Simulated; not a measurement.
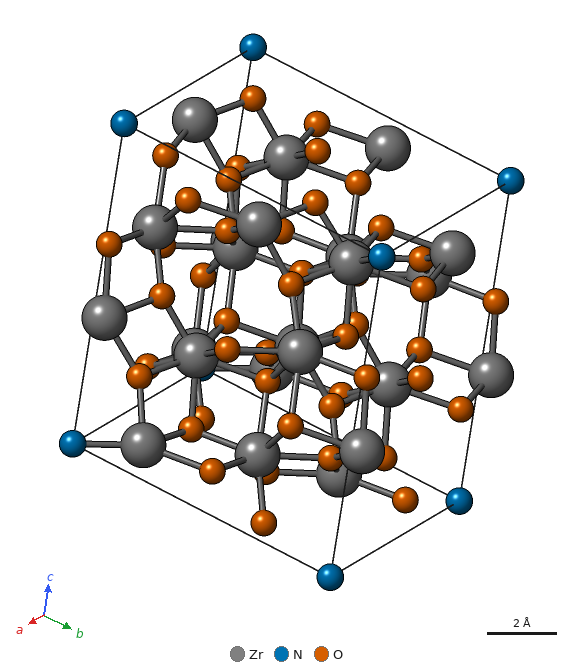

Drawn in the ball-and-stick manner and seen slightly off an axis. The edges of the simulation cell are marked. Cell: a = 8.510 Å, b = 8.510 Å, c = 9.517 Å, α = 108.29°, β = 110.91°, γ = 104.48°.

Explain the picture.

- The material is Zr16NO31.
- No point symmetry survives, so the space group is P1.
- One cell contains 16 Zr, 1 N, 31 O, 48 atoms in all.
- N bonds to three Zr at about 2.0 to 2.1 Å. Some metal-metal contacts may not be counted.
- The bonds build a three-dimensional framework.

Starting structure: a structure listed in the Materials Project, repeated into a supercell with a point defect put in. The atoms were relaxed in a fixed cell with the program, DFT PBEsol, scalar-relativistic, plane waves, PAW.

Cost: a run of the PBEsol relaxation behind this (48 atoms in its input) took 2.6 min on 4 threads of Arm Neoverse V2, with a peak memory of 2.7 GiB. The host was shared, and the program was a development build.
